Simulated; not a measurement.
# CeTe2 (P4/nmm): band structure with PBE

Aim: the band structure of CeTe2 with PBE.

Program: an electronic-structure code. These are calculated values, not measurements. Logs are shortened: lines on timing, memory, paths and dates and some standing lists are left out, and cuts for length are marked.

## Step 1: The crystal as given

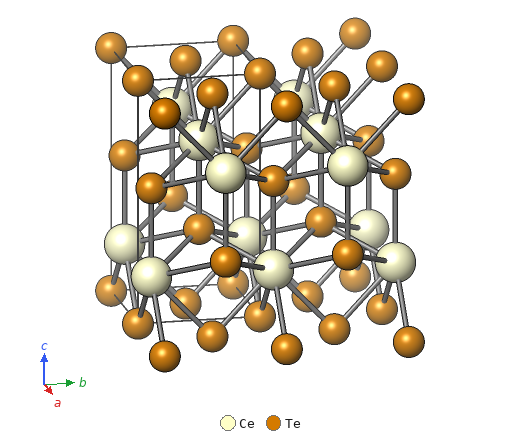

The structure, seen slightly off an axis (cerium light yellow, tellurium orange).

## Step 2: Band structure, PBE, collinear spin, ferromagnetic start

input.yaml

```yaml
crystal:
  lattice:
    - [4.52, 0.0, 0.0]
    - [0.0, 4.52, 0.0]
    - [0.0, 0.0, 9.12]
  atoms:
    - { symbol: Ce, position: [0.0, 0.5, 0.74], spin: 1.0 }
    - { symbol: Ce, position: [0.5, 0.0, 0.26], spin: 1.0 }
    - { symbol: Te, position: [0.0, 0.5, 0.375] }
    - { symbol: Te, position: [0.5, 0.0, 0.625] }
    - { symbol: Te, position: [0.5, 0.5, 0.0] }
    - { symbol: Te, position: [0.0, 0.0, 0.0] }
hamiltonian:
  xc: pbe
  pseudopotentials: { kind: paw }
magnetization:
  spin_polarized: true
kpoints:
  mp_grid: { grid: [6, 6, 3] }
  band_path:
    path:
      - [[0.0, 0.0, 0.0], [0.0, 0.5, 0.0], [0.5, 0.5, 0.0], [0.0, 0.0, 0.0], [0.0, 0.0, 0.5], [0.0, 0.5, 0.5], [0.5, 0.5, 0.5], [0.0, 0.0, 0.5]]
      - [[0.0, 0.5, 0.0], [0.0, 0.5, 0.5]]
      - [[0.5, 0.5, 0.0], [0.5, 0.5, 0.5]]
    npoints: 14
scf:
  occupations: { method: fermi_dirac, width: 0.05 }
  n_extra_bands: 15
output:
  forces: true
  stress: true
  eigenvalues: true
  fatbands: false
```

Potentials or basis: built-in PAW.

Started as:

```sh
dft run input.yaml --threads 2 --pin off --max-ram 5632MiB --backend cpu --events-out ev --progress --plain --runs-dir out
```

Standard output:

```text
Warning: RAYON_NUM_THREADS=2 ignored (pool sized by the plan → 2); use --threads N
scf.n_extra_bands = 15 over 44 filled bands (N_el = 88.0): the run solves 59 bands
Engine: dft, aarch64-unknown-linux-gnu
Pseudopotentials: kind: paw
Pseudopotential: Ce, paw, valence charge 12, recommended cutoff 420 eV (normal), Ce.paw
Pseudopotential: Te, paw, valence charge 16, recommended cutoff 420 eV (normal), Te.paw
Functional definition: PBE
  parameter kappa = 0.804
  parameter beta = 0.06672455060314922
  exchange = pbe_x(kappa = kappa, mu = beta*pi^2/3)
  correlation = pbe_c(beta = beta)
Crystal: 6 atoms, lattice volume = 186.325 Å³
Basis set: ecut = 420 eV, 3679 PW (Γ), exchange–correlation on 64×64×128 points (8 copies of the dense FFT grid, shifted against one another)
Bands: 59, of which v1, the nominal top of the filled ones, is band 44 counted from 1 (43 counted from 0)
Symmetry: 16 space group operations
Space group: P4/nmm (ITA 129), of the structure as read, at distance tolerance 5.7e-5 Å
Magnetic group: BNS 129.411 (UNI 1071), of the structure as read, at distance tolerance 5.7e-5 Å
k-points: 20 of 108
Non-local potential: Ce, projectors of the file, l = 0: 3, l = 1: 2, l = 2: 2, l = 3: 3
Non-local potential: Te, projectors of the file, l = 0: 2, l = 1: 2, l = 2: 2, l = 3: 2
PAW form: soft (Blöchl's): semilocal exchange-correlation on the pseudo side does not see the compensation charge
PAW one-centre angular grid: Ce, 590 points (default); XC on 64 Gauss nodes
PAW one-centre angular grid: Te, 590 points (default); XC on 64 Gauss nodes
Initial density: superposition of atomic densities (chi_scale 0.1, normalization cell, long waves kept (reshape's long-wave potential 0.07 eV rms))
Starting moments: Σ|m| = 2 μB on 2 of 6 sites
Initial wavefunctions: pseudopotential atomic-orbital guess
Functional: x = pbe(κ = 0.804, μ = 0.2195149727645171), c = pbe(β = 0.06672455060314922)
SCF iter   1: F=—  HF=-41079.765002 eV  |F-HF|=—  |Δ(HF+E_count)|=         —  Δρ=6.00e-2 (↑3.88e-2 ↓6.00e-2)  dr2=7.82e0  dr2_m=5.33e-1  M=1.366 μB ∫|m|=1.451 μB  β_m=0.30  ethr=3.10e-3  ⟨swp⟩=7.0  Hψ=9744  notcnv=0
Mixer restart at iter 1: flushing history
preconditioner: auto → Kerker (q_TF=auto, 2.408 Å⁻¹)  [metal: Δε(μ)=0.028 eV  Ē_g=5.927 eV  σ=0.050 eV  W_gap=0.14  n_scr=46 (ndim 8)  ℏωp=15.4 eV  f_vac=0.001  D(μ)=17.34/eV (n_scr^D=202)]
spin=Collinear: Kerker preconditioning applied to the charge; magnetization (m = ρ↑ − ρ↓) channel mixes plain (no charge-response kernel on spin).
SCF iter   2: F=—  HF=-41078.905813 eV  |F-HF|=—  |Δ(HF+E_count)|=   8.59e-1  Δρ=4.10e-2 (↑2.69e-2 ↓4.10e-2)  dr2=3.57e0  dr2_m=2.55e-1  M=1.312 μB ∫|m|=1.411 μB  β_m=0.58  ethr=3.10e-3  ⟨swp⟩=4.2  Hψ=5076  notcnv=0  defer=1
SCF iter   3: F=—  HF=-41077.909195 eV  |F-HF|=—  |Δ(HF+E_count)|=   9.97e-1  Δρ=1.23e-2 (↑1.23e-2 ↓8.40e-3)  dr2=3.31e-1  dr2_m=1.41e-1  M=1.540 μB ∫|m|=1.744 μB  β_m=0.67  ethr=3.10e-3  ⟨swp⟩=3.7  Hψ=6565  notcnv=1  defer=1
SCF iter   4: F=—  HF=-41078.096268 eV  |F-HF|=—  |Δ(HF+E_count)|=   1.87e-1  Δρ=6.94e-3 (↑6.94e-3 ↓3.68e-3)  dr2=2.07e-1  dr2_m=3.16e-2  M=1.582 μB ∫|m|=1.801 μB  β_m=0.83  ethr=3.76e-4  ⟨swp⟩=3.2  Hψ=4353  notcnv=0
SCF iter   5: F=—  HF=-41078.506958 eV  |F-HF|=—  |Δ(HF+E_count)|=         —  Δρ=6.42e-3 (↑6.42e-3 ↓1.17e-3)  dr2=8.12e-2  dr2_m=1.75e-2  M=1.691 μB ∫|m|=1.958 μB  β_m=1.00  ethr=2.35e-4  ⟨swp⟩=3.9  Hψ=4600  notcnv=0  κ⁻¹=2.9e-3(r=3)
SCF iter   6: F=—  HF=-41078.344718 eV  |F-HF|=—  |Δ(HF+E_count)|=   1.62e-1  Δρ=3.08e-3 (↑3.08e-3 ↓1.96e-3)  dr2=1.47e-2  dr2_m=9.20e-3  M=1.712 μB ∫|m|=2.003 μB  β_m=0.83  ethr=5.68e-5  ⟨swp⟩=3.8  Hψ=4823  notcnv=0
SCF iter   7: F=—  HF=-41078.343371 eV  |F-HF|=—  |Δ(HF+E_count)|=   1.35e-3  Δρ=1.78e-3 (↑1.78e-3 ↓1.05e-3)  dr2=4.79e-3  dr2_m=3.06e-3  M=1.703 μB ∫|m|=1.995 μB  β_m=0.84  ethr=1.67e-5  ⟨swp⟩=1.8  Hψ=2565  notcnv=0
[... 28 lines left out ...]
k-points: 32 of 108 (time reversal used)
iter 1 solved again at ethr=2.89e-11 eV; its pass at ethr=1.14e-6 eV (dr2=2.55e-8 eV) is discarded
SCF iter   1: F=—  HF=-41078.346778 eV  |F-HF|=—  |Δ(HF+E_count)|=         —  Δρ=1.15e-6 (↑1.15e-6 ↓9.79e-7)  dr2=2.28e-8  dr2_m=2.75e-10  M=1.691 μB ∫|m|=1.981 μB  ethr=2.89e-11  ⟨swp⟩=2.0  Hψ=44340  notcnv=0
spin=Collinear: Kerker preconditioning applied to the charge; magnetization (m = ρ↑ − ρ↓) channel mixes plain (no charge-response kernel on spin).
SCF iter   2: F=—  HF=-41078.346455 eV  |F-HF|=—  |Δ(HF+E_count)|=   3.23e-4  Δρ=3.69e-4 (↑3.69e-4 ↓1.73e-4)  dr2=4.21e-4  dr2_m=6.08e-5  M=1.689 μB ∫|m|=1.976 μB  ethr=1.14e-6  ⟨swp⟩=1.7  Hψ=15461  notcnv=0
SCF iter   3: F=—  HF=-41078.346626 eV  |F-HF|=—  |Δ(HF+E_count)|=   1.71e-4  Δρ=2.03e-4 (↑2.03e-4 ↓7.21e-5)  dr2=2.47e-4  dr2_m=1.21e-5  M=1.697 μB ∫|m|=1.985 μB  ethr=8.87e-7  ⟨swp⟩=1.0  Hψ=9543  notcnv=0
SCF iter   4: F=—  HF=-41078.346717 eV  |F-HF|=—  |Δ(HF+E_count)|=   9.11e-5  Δρ=6.13e-5 (↑6.13e-5 ↓1.80e-5)  dr2=1.24e-5  dr2_m=1.64e-6  M=1.691 μB ∫|m|=1.980 μB  ethr=3.64e-7  ⟨swp⟩=1.5  Hψ=8116  notcnv=0
SCF iter   5: F=—  HF=-41078.346778 eV  |F-HF|=—  |Δ(HF+E_count)|=   6.08e-5  Δρ=1.08e-5 (↑1.08e-5 ↓9.87e-6)  dr2=2.12e-7  dr2_m=1.01e-7  M=1.691 μB ∫|m|=1.981 μB  ethr=2.39e-8  ⟨swp⟩=1.9  Hψ=10050  notcnv=0
SCF iter   6: F=—  HF=-41078.346778 eV  |F-HF|=—  |Δ(HF+E_count)|=   2.47e-7  Δρ=4.73e-6 (↑4.73e-6 ↓1.28e-6)  dr2=9.71e-8  dr2_m=7.27e-9  M=1.691 μB ∫|m|=1.981 μB  ethr=1.14e-10  ⟨swp⟩=1.9  Hψ=10049  notcnv=0
SCF iter   7: F=-41078.346778 eV  HF=-41078.346778 eV  |F-HF|=4.53e-9  |Δ(HF+E_count)|=   8.94e-9  Δρ=8.33e-7 (↑8.33e-7 ↓3.76e-7)  dr2=4.92e-9  dr2_m=2.94e-10  M=1.691 μB ∫|m|=1.981 μB  ethr=1.14e-10  ⟨swp⟩=1.0  Hψ=7812  notcnv=0
an SCF along what the orbitals of the run's state read of its open shells (or to have them read: on a GPU, or by another smearing), with 12 of the crystal's symmetry operations given up (32 k-points in place of 20), reached no lower state that the run goes on to. This is no proof of a minimum
NSCF: frozen V_eff on 129 k-points
SCF converged after 18 iterations
Magnetization: 1.6909 μB (44.8455 up, 43.1545 down)
Absolute magnetization: 1.9813 μB (∫|ρ↑−ρ↓|, with the PAW one-centre terms)
Spin contamination: 0.0642 ħ² per cell (⟨S²⟩ above its minimum at these occupations)
Per-site moments (μB) at R_I (Å): [(0.8742178659698121, 1.3512249246146992), (0.874217865969812, 1.3512249246146992), (-0.03888225804989286, 1.3731299999999997), (-0.038882258049892794, 1.3731299999999997), (-0.018788062424128754, 1.3184005935223178), (-0.018788062424128723, 1.3184005935223178)]
Free energy (F): -41078.346778 eV
Harris-Foulkes:  -41078.346778 eV  (|F-HF|=6.61e-9)
Internal energy: -41078.257017 eV  (E = F + TS)
E sigma→0 (E₀):  -41078.301897 eV
Entropy (-TS):   -0.089761 eV (-14.960 meV/atom)
Fermi energy:    11.434232 eV
--- Per-component energies (eV) ---
  E_band       = -969.659476
  E_kinetic    = 1454.583504
  E_local      = -5651.765596  (includes V_loc(G=0)·N_el)
  E_nonlocal   = -1308.340907
  E_hartree    = 3450.196564
  E_xc         = -940.770720
  E_vxc        = -908.664670  (∫ρ·V_xc dr)
  E_paw        = -29613.735141  (= ΣΔE_a)
  E_vpaw       = -1455.865759  (= ΣTr[D̂ρ^β])
  E_aug_tail   = -0.000705  (compensation charges beyond the density's cutoff)
  E_ewald      = -8468.424016
  E_smearing   = -0.089761  (= −TS)
  E_closure    = 0.000000  (closes the sum)
  Σ components = -41078.346778   (vs F -41078.346778, Δ=0.00e0)
--- Forces (eV/Å), atoms counted from 1 ---
  atom   1  Ce     0.00000000     0.00000000    -0.53038682
  atom   2  Ce     0.00000000     0.00000000     0.53038682
  atom   3  Te     0.00000000     0.00000000    -0.32364223
  atom   4  Te     0.00000000     0.00000000     0.32364223
  atom   5  Te     0.00000000     0.00000000     0.00000000
  atom   6  Te     0.00000000     0.00000000    -0.00000000
  max |Σ_I F_I| component: 0.00e0 eV/Å
--- Stress (GPa, compression-positive) ---
        0.391707       0.000000       0.000000
        0.000000       0.391707       0.000000
        0.000000       0.000000      -0.192808
  P = ⅓ Tr σ = 0.1969 GPa (1.969 kbar)
--- Band table (eV; the first three rows and the last of 40) ---
  k-point 0 ↑: bands = ["-25.9123", "-25.8874", "-25.8530", "-25.8189", "-25.7919", "-25.7919", "-25.7761", "-25.7761", "-25.7663", "-25.7326", "-24.9781", "-24.9751", "-24.9688", "-24.9673", "-24.9592", "-24.9582", "-24.9582", "-24.9560", "-24.9553", "-24.9553", "-23.6280", "-23.6240", "-6.6231", "-6.4597", "-6.4025", "-6.4025", "-6.3881", "-6.3881", "-1.6170", "0.3686", "0.9613", "1.8194", "6.8593", "6.8593", "6.8902", "8.0766", "8.8757", "9.1367", "9.1367", "10.3002", "10.3002", "10.9884", "11.1449", "11.3181", "11.5121", "11.5440", "11.5601", "11.5601", "11.6418", "11.6418", "11.6906", "11.7915", "11.8290", "11.9623", "11.9623", "12.0079", "12.0079", "12.3138", "12.3138"]
  k-point 1 ↑: bands = ["-25.9123", "-25.8874", "-25.8530", "-25.8189", "-25.7919", "-25.7919", "-25.7761", "-25.7761", "-25.7663", "-25.7326", "-24.9780", "-24.9751", "-24.9688", "-24.9673", "-24.9592", "-24.9582", "-24.9582", "-24.9560", "-24.9553", "-24.9553", "-23.6272", "-23.6248", "-6.5915", "-6.4949", "-6.3990", "-6.3990", "-6.3917", "-6.3917", "-1.5660", "0.2279", "1.0358", "1.8194", "6.8369", "6.8630", "6.8630", "8.5695", "8.8522", "9.0905", "9.0905", "10.1028", "10.3816", "10.3816", "11.1798", "11.3184", "11.4577", "11.4577", "11.5091", "11.6523", "11.7327", "11.7327", "11.8001", "11.8189", "11.8342", "11.8844", "11.8844", "12.0251", "12.0251", "12.4537", "12.4537"]
  k-point 2 ↑: bands = ["-25.9061", "-25.8849", "-25.8551", "-25.8252", "-25.7911", "-25.7909", "-25.7774", "-25.7772", "-25.7640", "-25.7348", "-24.9780", "-24.9754", "-24.9686", "-24.9673", "-24.9591", "-24.9579", "-24.9579", "-24.9561", "-24.9556", "-24.9554", "-23.6263", "-23.6227", "-6.6013", "-6.4605", "-6.4463", "-6.4362", "-6.3967", "-6.3842", "-1.4473", "0.4573", "1.0123", "1.4445", "6.7734", "7.0587", "7.2255", "8.2039", "8.7201", "8.9816", "9.0848", "9.8555", "9.9520", "10.7880", "11.2006", "11.2258", "11.2848", "11.4326", "11.5555", "11.5667", "11.6194", "11.6751", "11.7718", "11.8188", "11.8201", "11.8301", "11.8406", "11.9688", "12.0828", "12.1165", "12.3175"]
  k-point 19 ↓: bands = ["-25.8759", "-25.8759", "-25.8718", "-25.8718", "-25.7989", "-25.7989", "-25.7788", "-25.7788", "-25.7481", "-25.7481", "-24.9847", "-24.9847", "-24.9726", "-24.9726", "-24.9653", "-24.9653", "-24.9634", "-24.9634", "-24.9617", "-24.9617", "-23.1999", "-23.1999", "-6.2317", "-6.2317", "-6.2009", "-6.2009", "-6.1458", "-6.1458", "0.0692", "0.0692", "0.8153", "0.8153", "5.4939", "5.4939", "7.7724", "7.7724", "8.3322", "8.3322", "9.1959", "9.1959", "9.7361", "9.7361", "12.0404", "12.0404", "12.0777", "12.0777", "12.0871", "12.0871", "12.1304", "12.1304", "12.1994", "12.1994", "12.2162", "12.2162", "12.4719", "12.4719", "13.7227", "13.7227", "13.8881"]
```

It took 8.5 min on 2 threads of Arm Neoverse V1, shared host; peak memory 2.3 GiB.

What came out:

| Property | Result |
| --- | --- |
| Free energy | -41078.3468 eV |
| Pressure | 0.2 GPa |
| Band gap on the k mesh | none (metal or under the smearing width) |
| Net moment | 1.69 μB per cell |
| Absolute moment | 1.98 μB per cell |
| Site moments | Ce +0.87; Te -0.04, -0.02 μB |

Stress tensor (GPa, compression positive):
```
 0.39  0.00  0.00
 0.00  0.39  0.00
 0.00  0.00 -0.19
```

Levels at the corners of the path, in eV from the Fermi level:
Spin up:
```csv
point,band 41,band 42,band 43,band 44,band 45,band 46,band 47,band 48
Γ,-1.13,-0.45,-0.29,-0.12,0.08,0.11,0.13,0.13
X,-2.16,-2.16,-1.89,-1.89,0.00,0.00,0.17,0.17
M,-1.71,-1.71,-0.13,-0.13,0.13,0.13,0.18,0.18
Γ,-1.13,-0.45,-0.29,-0.12,0.08,0.11,0.13,0.13
Z,-1.03,-1.03,-0.25,-0.12,0.00,0.00,0.08,0.23
R,-2.00,-2.00,-1.16,-1.16,0.00,0.00,0.16,0.16
A,-1.74,-1.74,-0.13,-0.13,0.14,0.14,0.16,0.16
Z,-1.03,-1.03,-0.25,-0.12,0.00,0.00,0.08,0.23
X,-2.16,-2.16,-1.89,-1.89,0.00,0.00,0.17,0.17
R,-2.00,-2.00,-1.16,-1.16,0.00,0.00,0.16,0.16
M,-1.71,-1.71,-0.13,-0.13,0.13,0.13,0.18,0.18
A,-1.74,-1.74,-0.13,-0.13,0.14,0.14,0.16,0.16
```
Spin down:
```tsv
point	band 38	band 39	band 40	band 41	band 42	band 43	band 44	band 45	band 46	band 47
Γ	-2.29	-2.29	-1.05	-1.05	-0.44	0.12	0.42	0.42	0.47	0.63
X	-2.37	-2.27	-2.27	-2.15	-2.15	-1.87	-1.87	0.59	0.59	0.68
M	-3.11	-2.57	-2.57	-1.67	-1.67	0.59	0.59	0.67	0.67	0.68
Γ	-2.29	-2.29	-1.05	-1.05	-0.44	0.12	0.42	0.42	0.47	0.63
Z	-2.34	-2.34	-1.73	-0.94	-0.94	0.33	0.33	0.53	0.60	0.68
R	-3.03	-2.38	-2.38	-2.00	-2.00	-1.07	-1.07	0.58	0.58	0.68
A	-3.10	-2.12	-2.12	-1.71	-1.71	0.61	0.61	0.62	0.62	0.65
Z	-2.34	-2.34	-1.73	-0.94	-0.94	0.33	0.33	0.53	0.60	0.68
X	-2.37	-2.27	-2.27	-2.15	-2.15	-1.87	-1.87	0.59	0.59	0.68
R	-3.03	-2.38	-2.38	-2.00	-2.00	-1.07	-1.07	0.58	0.58	0.68
M	-3.11	-2.57	-2.57	-1.67	-1.67	0.59	0.59	0.67	0.67	0.68
A	-3.10	-2.12	-2.12	-1.71	-1.71	0.61	0.61	0.62	0.62	0.65
```

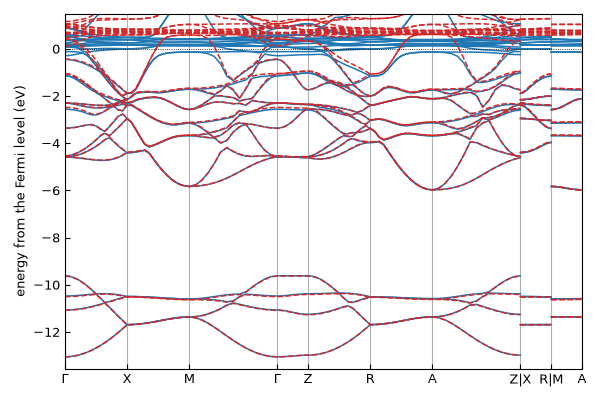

Bands along the path; spin up solid blue, spin down dashed red. Deeper bands lie below the picture.

Caveat: the magnetic or orbital state may not be the lowest; spin-orbit coupling is left out, which moves the levels of the heavy elements; without U or exact exchange the open f shell lies at the Fermi level, which spoils levels, moments and volumes.
